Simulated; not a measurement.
Consider Rb₂MnF₄.

Input file:

```
crystal:
  lattice:
    - [-2.11349215, 2.11349215, 6.89967366]
    - [2.11349215, -2.11349215, 6.89967366]
    - [2.11349215, 2.11349215, -6.89967366]
  atoms:
    - { symbol: Rb, position: [0.64631079, 0.64631079, 0.0] }
    - { symbol: Rb, position: [0.35368921, 0.35368921, 0.0] }
    - { symbol: Mn, position: [0.0, 0.0, 0.0], spin: 4.0 }
    - { symbol: F, position: [0.0, 0.5, 0.5] }
    - { symbol: F, position: [0.5, 0.0, 0.5] }
    - { symbol: F, position: [0.84725331, 0.84725331, 0.0] }
    - { symbol: F, position: [0.15274669, 0.15274669, 0.0] }
hamiltonian:
  xc: pbesol
  pseudopotentials: { kind: paw }
magnetization:
  spin_polarized: true
kpoints:
  mp_grid: { grid: [9, 9, 9] }
  band_path:
    path:
      - [[0.0, 0.0, 0.0], [0.0, 0.0, 0.5], [-0.0469152659, 0.0469152659, 0.5], [-0.273457633, 0.273457633, 0.273457633], [0.0, 0.0, 0.0], [0.5, 0.5, -0.5], [0.273457633, 0.726542367, -0.273457633], [0.0, 0.5, 0.0], [0.25, 0.25, 0.25], [0.5, 0.5, -0.0469152659], [0.5, 0.5, -0.5]]
      - [[0.0, 0.0, 0.5], [0.25, 0.25, 0.25]]
    npoints: 10
scf:
  occupations: { method: fermi_dirac, width: 0.05 }
  n_extra_bands: 17
output:
  forces: true
  stress: true
  eigenvalues: true
  fatbands: true
  write_density: true
  write_potential: true
  elf: true
  volumetric_format: npy
```

Run with:

```sh
dft run input.yaml --threads 4 --pin off --max-ram 11264MiB --backend cpu --events-out ev --progress --plain --runs-dir out
```

Below, planes, directions and counts refer to the conventional cell (a = 4.23 Å, b = 4.23 Å, c = 13.80 Å, α = 90.00°, β = 90.00°, γ = 90.00°).

Space group I4/mmm; a structure from a database of computed crystals, not necessarily the ambient phase; spin-polarised.

Method: Kohn-Sham DFT of a periodic cell, PBEsol, built-in PAW.

What can the converged valence pseudo-density, electron localisation function and spin density tell about the bonding?

Answer. Mn–F (2.11 Å): ρ is about 0.42 e/Å³ halfway; the ELF peaks at about 0.80 in the valence shell of F, 0.6 Å from its nucleus, and is about 0.10 at the midpoint (no shared electron pair shows on this line).
Rb–F (2.77 Å): ρ is about 0.14 e/Å³ halfway; the ELF is about 0.05 at the midpoint; an ionic contact with no shared pair.
Rb–F (2.92 Å): ρ is about 0.1 e/Å³ halfway; the ELF is about 0.05 at the midpoint; an ionic contact with no shared pair.
The spin density sits on Mn: +4.1 μB (×2) in one cell of 14 atoms, with smaller moments on F (up to +0.08 μB): parallel moments, as they must be, since the calculation's own cell holds one magnetic site. The cell of the calculation (7 atoms) carries 5.0 μB of net spin moment.

Does the calculation make it a metal, or give it a gap?

Answer. It is gapped, with a Kohn–Sham gap of 1.4 eV on the k-point mesh (the band edges may lie off the mesh, which would make the gap smaller).

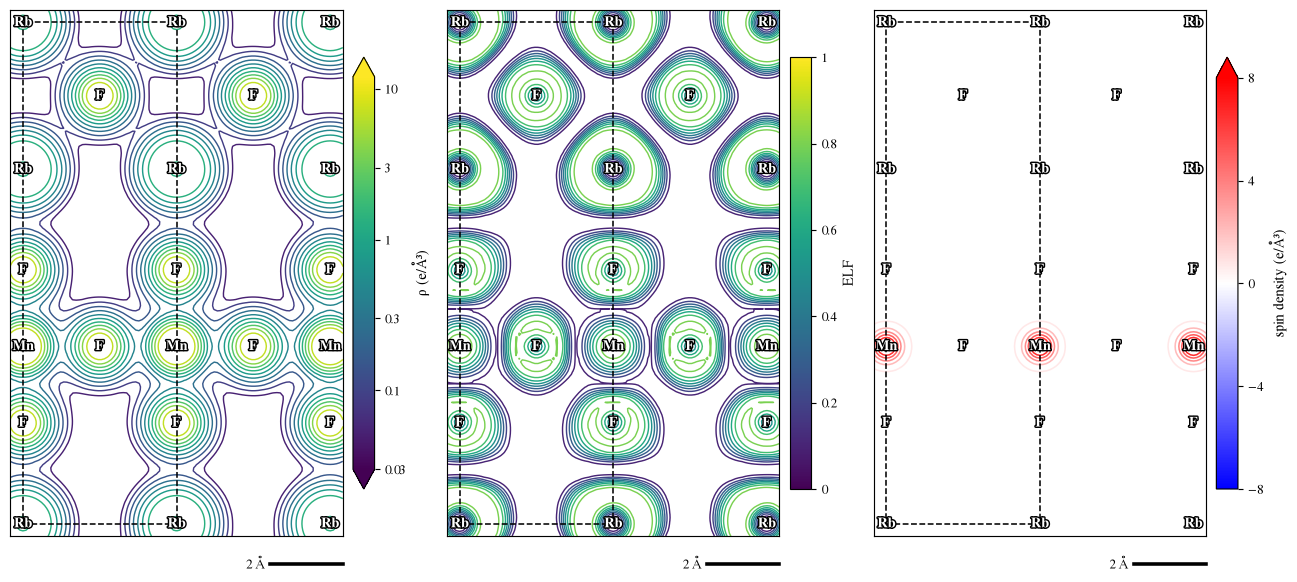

Computed valence pseudo-density, electron localisation function and spin density on the (100) plane of the conventional cell, in this order. 

In a PAW calculation such maps are meaningful between the atoms, not at the nuclei.

The PBEsol band structure behind this (7 atoms in its input) took 41 s (wall time) on 4 threads of AMD EPYC 7R43 (Zen 3), with a peak memory of 0.95 GiB. The host was shared with other jobs. The program was a development build.
